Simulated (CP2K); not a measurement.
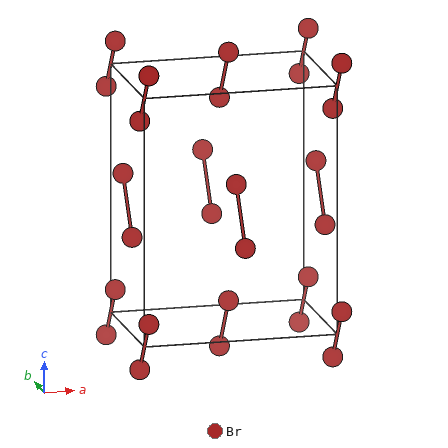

System: Br, space group Cmce (No. 64). The picture shows the conventional cell.

The given structure:
```xyz
4
Lattice="4.0873 0.0000 0.0000 1.4477 3.8223 0.0000 0.0000 0.0000 8.7023" Properties=species:S:1:pos:R:3 pbc="T T T"
Br    2.4114    2.4268    3.3948
Br    1.8038    3.3067    7.7459
Br    3.1236    1.3955    5.3075
Br    3.7312    0.5156    0.9564
```

Computed with CP2K 2026.2: DFT in Gaussian orbitals with a plane-wave density, no spin polarisation; energies at scaled volumes of the given cell, shape and fractions fixed, counted from the fit's minimum, third-order Birch-Murnaghan fit. Level: PBEsol.

k mesh 7×7×3; occupations Fermi–Dirac; smearing width 0.05 eV; potentials GTH PBE with UZH TZVP basis; density cutoff 6123 eV; program settings ngrids 4, basis sets Br TZVP-MOLOPT-PBE-GTH-q7, cutoff ry 450 Ry, rel cutoff ry 60 Ry.

What does the calculation give for the energy against volume? The volume takes the values 31.95, 32.63, 33.31, 33.99, 34.67, 35.35, 36.03 Å³/atom.

A third-order Birch–Murnaghan fit gives V0 = 34.99 Å³/atom, B0 = 26.7 GPa and B′ = 4.9. The energy is 26.30 meV/atom at volume 31.95 Å³/atom and 2.43 meV/atom at 36.03 Å³/atom; the lowest computed point is at volume 34.67 Å³/atom (0.25 meV/atom).

```json
{"volume (Å³/atom)": "31.95", "energy (meV/atom)": "26.30"}
{"volume (Å³/atom)": "32.63", "energy (meV/atom)": "15.21"}
{"volume (Å³/atom)": "33.31", "energy (meV/atom)": "7.40"}
{"volume (Å³/atom)": "33.99", "energy (meV/atom)": "2.52"}
{"volume (Å³/atom)": "34.67", "energy (meV/atom)": "0.25"}
{"volume (Å³/atom)": "35.35", "energy (meV/atom)": "0.30"}
{"volume (Å³/atom)": "36.03", "energy (meV/atom)": "2.43"}
```

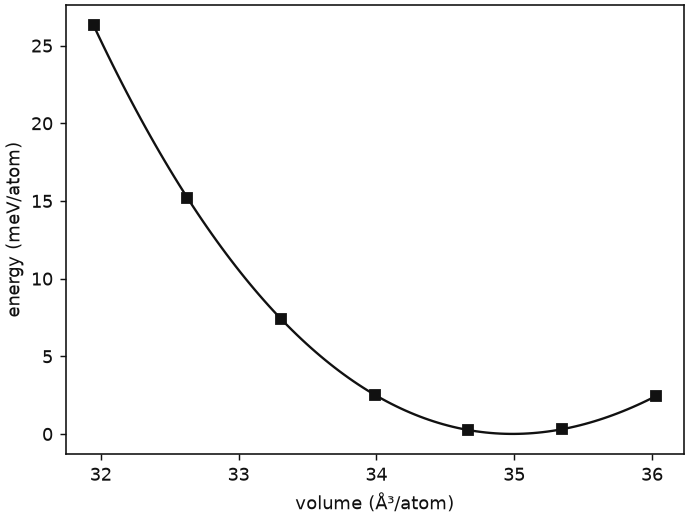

Limits of the calculation: the atomic fractions, and in a volume scan the shape, are frozen while scaling, which makes layered, chain and framework solids too stiff.

Cost: the PBEsol equation of state behind this (4 atoms in its input) took 42 s on 3 threads of Arm Neoverse V1. The host was shared, so the time is rough.
